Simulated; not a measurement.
**Geometry relaxation of HfO₂ (part 2 of 2)**

HfO₂ (I-42d, 6 atoms in the cell); DFT, PBE, paw_fr, spin-orbit coupling, Ueff = 5 eV on Hf d; cutoff 250 eV, 6×6×6 k-mesh, Gaussian smearing of 0.02 eV. The structure was made by swapping elements on the sites of another compound; it need not be a known phase. The run did not end well. The settings are looser than a standard set-up, so the numbers are not reference values.

**The program's output, continued**
```
SCF iter   1: F=—  HF=-33749.427238 eV  |F-HF|=—  |Δ(HF+E_count)|=         —  Δρ=2.45e-3  dr2=9.18e-3  dr2_m=0.00e0 (ungated)  ethr=1.54e-5  |M|=0.00e0 ∫|m|=0.00e0 μB  |m|>n=0.0e0 m-floor=0.0e0 τ_xc=0.0e0  β_m=0.30  ⟨swp⟩=2.4  Hψ=11133  notcnv=0
preconditioner: auto → Resta (q_TF=auto, 2.353 Å⁻¹)  ε∞=2.8  [insulator: Δε(μ)=4.491 eV  Ē_g=17.003 eV  σ=0.020 eV  W_gap=1.00  n_scr=50 (ndim 8)  ℏωp=22.5 eV  f_vac=0.522  D(μ)=0.00/eV (n_scr^D=0)  ε∞_Penn≈2.8  vacuum switching on, ρ_ref=2.1e-2 e/Å³]
spin=Noncollinear: Resta preconditioning applied to the charge; magnetization (m_x, m_y, m_z) channels mix plain (no charge-response kernel on spin).
SCF iter   2: F=—  HF=-33749.423507 eV  |F-HF|=—  |Δ(HF+E_count)|=   3.73e-3  Δρ=1.17e-3  dr2=2.56e-3  dr2_m=0.00e0 (ungated)  ethr=1.21e-5  |M|=0.00e0 ∫|m|=0.00e0 μB  |m|>n=0.0e0 m-floor=0.0e0 τ_xc=0.0e0  β_m=0.45  ⟨swp⟩=2.4  Hψ=4304  notcnv=0
SCF iter   3: F=—  HF=-33749.421987 eV  |F-HF|=—  |Δ(HF+E_count)|=   1.52e-3  Δρ=4.03e-4  dr2=2.97e-4  dr2_m=0.00e0 (ungated)  ethr=3.37e-6  |M|=0.00e0 ∫|m|=0.00e0 μB  |m|>n=0.0e0 m-floor=0.0e0 τ_xc=0.0e0  β_m=0.52  ⟨swp⟩=2.6  Hψ=5559  notcnv=0
SCF iter   4: F=—  HF=-33749.421929 eV  |F-HF|=—  |Δ(HF+E_count)|=   5.88e-5  Δρ=1.66e-4  dr2=3.89e-5  dr2_m=0.00e0 (ungated)  ethr=3.91e-7  |M|=0.00e0 ∫|m|=0.00e0 μB  |m|>n=0.0e0 m-floor=0.0e0 τ_xc=0.0e0  β_m=0.69  ⟨swp⟩=2.0  Hψ=4498  notcnv=0
SCF iter   5: F=—  HF=-33749.421926 eV  |F-HF|=—  |Δ(HF+E_count)|=   2.97e-6  Δρ=2.25e-5  dr2=8.31e-7  dr2_m=0.00e0 (ungated)  ethr=5.12e-8  |M|=0.00e0 ∫|m|=0.00e0 μB  |m|>n=0.0e0 m-floor=0.0e0 τ_xc=0.0e0  β_m=0.84  ⟨swp⟩=3.0  Hψ=5292  notcnv=0
SCF iter   6: F=—  HF=-33749.422029 eV  |F-HF|=—  |Δ(HF+E_count)|=   1.04e-4  Δρ=4.87e-6  dr2=3.37e-8  dr2_m=0.00e0 (ungated)  ethr=1.09e-9  |M|=0.00e0 ∫|m|=0.00e0 μB  |m|>n=0.0e0 m-floor=0.0e0 τ_xc=0.0e0  β_m=0.91  ⟨swp⟩=2.0  Hψ=5038  notcnv=0
SCF iter   7: F=—  HF=-33749.422029 eV  |F-HF|=—  |Δ(HF+E_count)|=   1.12e-8  Δρ=4.76e-7  dr2=2.11e-10  dr2_m=0.00e0 (ungated)  ethr=1.00e-12  |M|=0.00e0 ∫|m|=0.00e0 μB  |m|>n=0.0e0 m-floor=0.0e0 τ_xc=0.0e0  β_m=0.95  ⟨swp⟩=6.3  Hψ=12289  notcnv=0
SCF iter   8: F=-33749.422029 eV  HF=-33749.422029 eV  |F-HF|=2.18e-11  |Δ(HF+E_count)|=  4.37e-11  Δρ=5.88e-8  dr2=3.67e-12  dr2_m=0.00e0 (ungated)  ethr=1.00e-12  |M|=0.00e0 ∫|m|=0.00e0 μB  |m|>n=0.0e0 m-floor=0.0e0 τ_xc=0.0e0  ⟨swp⟩=3.0  Hψ=7440  notcnv=0
SCF 3 converged in 8 iterations: F = -33749.422029 eV  dr2 = 3.67e-12
  greatest PAW one-centre occupation: 0.998 electrons in one spin orbital (limit 2), on the Hf atom at site 1 (counted from 0), in its partial waves of l = 0
relax step   3: F+E_penalty+E_count = -33749.42202940 eV  Δ(F+E_penalty+E_count) = +3.212e-1 eV  max|allowed force component| = 4.982e-3 eV/Å  Δτ_max = 0.0010 Å  P = -0.005 GPa  Ω = 184.836 Å³  energy of the carried Pulay correction = -3.283e-1 eV  (8 SCF iters, accepted)
Crystal: 6 atoms, lattice volume = 184.834 Å³
Projection manifold: j_resolved (fully-relativistic pseudo-atomic orbitals)
iter 1 solved again at ethr=4.51e-8 eV; its pass at ethr=3.10e-3 eV (dr2=3.43e-5 eV) is discarded
SCF iter   1: F=—  HF=-33749.422161 eV  |F-HF|=—  |Δ(HF+E_count)|=         —  Δρ=2.67e-4  dr2=3.24e-5  dr2_m=0.00e0 (ungated)  ethr=4.51e-8  |M|=0.00e0 ∫|m|=0.00e0 μB  |m|>n=0.0e0 m-floor=0.0e0 τ_xc=0.0e0  β_m=0.30  ⟨swp⟩=3.0  Hψ=10868  notcnv=0  defer=1
preconditioner: auto → Resta (q_TF=auto, 2.353 Å⁻¹)  ε∞=2.8  [insulator: Δε(μ)=4.435 eV  Ē_g=16.911 eV  σ=0.020 eV  W_gap=1.00  n_scr=50 (ndim 8)  ℏωp=22.5 eV  f_vac=0.524  D(μ)=0.00/eV (n_scr^D=0)  ε∞_Penn≈2.8  vacuum switching on, ρ_ref=2.1e-2 e/Å³]
spin=Noncollinear: Resta preconditioning applied to the charge; magnetization (m_x, m_y, m_z) channels mix plain (no charge-response kernel on spin).
SCF iter   2: F=—  HF=-33749.422171 eV  |F-HF|=—  |Δ(HF+E_count)|=   9.49e-6  Δρ=1.83e-4  dr2=1.58e-5  dr2_m=0.00e0 (ungated)  ethr=4.26e-8  |M|=0.00e0 ∫|m|=0.00e0 μB  |m|>n=0.0e0 m-floor=0.0e0 τ_xc=0.0e0  β_m=0.64  ⟨swp⟩=1.0  Hψ=2760  notcnv=0
SCF iter   3: F=—  HF=-33749.422177 eV  |F-HF|=—  |Δ(HF+E_count)|=   6.51e-6  Δρ=1.14e-5  dr2=2.36e-7  dr2_m=0.00e0 (ungated)  ethr=2.08e-8  |M|=0.00e0 ∫|m|=0.00e0 μB  |m|>n=0.0e0 m-floor=0.0e0 τ_xc=0.0e0  β_m=0.80  ⟨swp⟩=2.0  Hψ=4536  notcnv=0
SCF iter   4: F=—  HF=-33749.422281 eV  |F-HF|=—  |Δ(HF+E_count)|=   1.04e-4  Δρ=3.43e-6  dr2=1.62e-8  dr2_m=0.00e0 (ungated)  ethr=3.11e-10  |M|=0.00e0 ∫|m|=0.00e0 μB  |m|>n=0.0e0 m-floor=0.0e0 τ_xc=0.0e0  β_m=0.84  ⟨swp⟩=2.0  Hψ=3480  notcnv=0
SCF iter   5: F=—  HF=-33749.422281 eV  |F-HF|=—  |Δ(HF+E_count)|=   6.02e-9  Δρ=3.01e-6  dr2=1.45e-8  dr2_m=0.00e0 (ungated)  ethr=2.13e-11  |M|=0.00e0 ∫|m|=0.00e0 μB  |m|>n=0.0e0 m-floor=0.0e0 τ_xc=0.0e0  β_m=0.66  ⟨swp⟩=2.0  Hψ=4560  notcnv=0
```

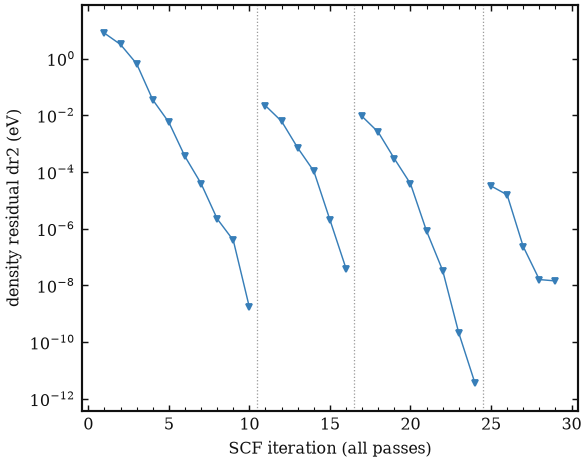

**Figure 1.** Convergence of the self-consistent field: density residual dr2 against the SCF iteration. Dotted lines part the SCF passes that the log prints in full.

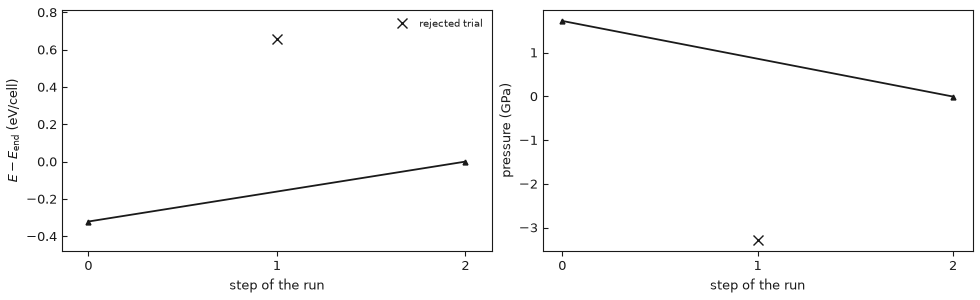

**Figure 2.** Progress of the relaxation, step by step (the first geometry is step 0 here and step 1 in the log). The run was cut off at its time limit before it had confirmed the relaxation, so the last structure need not be the relaxed one. The atoms keep their places relative to the cell (all moves are under 0.005 Å). The energy rises by 0.321 eV per cell of the calculation in 2 geometry steps. Largest force component: 0.0099 eV/Å at the start, 0.005 eV/Å at the end. The pressure goes from 1.72 to −0.01 GPa. The line search rejected the trial step at point 1 (counted from 0) and went back.

**Trajectory as extended XYZ (Å, eV, eV/Å), 3 frames, from step=1 to step=3**
```
6
Lattice="-3.1835 3.1835 4.5268 3.1835 -3.1835 4.5268 3.1835 3.1835 -4.5268" Properties=species:S:1:pos:R:3:forces:R:3 step=1 energy=-33749.74320 pressure_GPa=1.72
Hf    0.0000    0.0000    0.0000    0.0000   0.0000   0.0000
Hf    0.0000    3.1835    2.2634    0.0000   0.0000   0.0000
O     0.0355    1.5918    1.1317    0.0099   0.0000   0.0000
O     1.5918    3.2190    3.3951    0.0000   0.0099   0.0000
O    -1.5918    3.1480    3.3951    0.0000  -0.0099   0.0000
O    -0.0355    4.7753    1.1317   -0.0099   0.0000   0.0000
6
Lattice="-3.2079 3.2079 4.5528 3.2079 -3.2079 4.5528 3.2079 3.2079 -4.5528" Properties=species:S:1:pos:R:3:forces:R:3 step=2 energy=-33748.76574 pressure_GPa=-3.28 accepted=F
Hf    0.0000    0.0000    0.0000    0.0000   0.0000   0.0000
Hf    0.0000    3.2079    2.2764    0.0000   0.0000   0.0000
O     0.0351    1.6039    1.1382   -0.0046   0.0000   0.0000
O     1.6039    3.2430    3.4146    0.0000  -0.0046   0.0000
O    -1.6039    3.1728    3.4146    0.0000   0.0046   0.0000
O    -0.0351    4.8118    1.1382    0.0046   0.0000   0.0000
6
Lattice="-3.1910 3.1910 4.5380 3.1910 -3.1910 4.5380 3.1910 3.1910 -4.5380" Properties=species:S:1:pos:R:3:forces:R:3 step=3 energy=-33749.42203 pressure_GPa=-0.01
Hf    0.0000    0.0000    0.0000    0.0000   0.0000   0.0000
Hf    0.0000    3.1910    2.2690    0.0000   0.0000   0.0000
O     0.0366    1.5955    1.1345    0.0050   0.0000   0.0000
O     1.5955    3.2276    3.4035    0.0000   0.0050   0.0000
O    -1.5955    3.1544    3.4035    0.0000  -0.0050   0.0000
O    -0.0366    4.7865    1.1345   -0.0050   0.0000   0.0000
```

This output came from the following input.

**Input file**
```yaml
crystal:
  lattice:
    - [-3.1835344898, 3.1835344898, 4.5267759895]
    - [3.1835344898, -3.1835344898, 4.5267759895]
    - [3.1835344898, 3.1835344898, -4.5267759895]
  atoms:
    - { symbol: Hf, position: [0.0, 0.0, 0.0] }
    - { symbol: Hf, position: [0.75, 0.25, 0.5] }
    - { symbol: O, position: [0.375, 0.1305749132, 0.2555749132] }
    - { symbol: O, position: [0.8805749132, 0.625, 0.7555749132] }
    - { symbol: O, position: [0.8694250868, 0.125, 0.2444250868] }
    - { symbol: O, position: [0.875, 0.1194250868, 0.7444250868] }
basis:
  ecutwfc: "250 eV"
kpoints:
  mp_grid: { grid: [6, 6, 6] }
hamiltonian:
  xc: pbe
  pseudopotentials: { kind: paw_fr }
  hubbard: { sites: [{ species: Hf, l: d, u_eff: 5.0 }], double_counting: amf }
scf:
  occupations: { method: gaussian, width: 0.02 }
output:
  forces: true
  eigenvalues: true
  stress: true
relax:
  adjacent_minimum: "off"
  f_tol: 0.01
  max_steps: 60
  cell: { stress_tol: 0.1 }
magnetization:
  noncollinear: true
  spin_orbit: true
```

Run as:
```bash
dft run input.yaml --threads 1 --pin off --max-ram 2560MiB --backend cpu --events-out ev --progress --plain --runs-dir out
```

**What the run reported**

```tsv
quantity	value
outcome	stopped at the time limit
space group (tolerance 0.01 Å)	I-42d (122)
final cell	a = 6.400 Å, b = 6.400 Å, c = 6.400 Å, α = 120.18°, β = 120.18°, γ = 89.68°
hardware	1 thread of Arm Neoverse V2, 24 GiB of memory available, shared host
wall time	4.7 min
peak memory	1 GiB
```

**What went wrong**

The run was cut off by its time limit, so the output is incomplete. The program warns: the cutoff is below the recommended one.
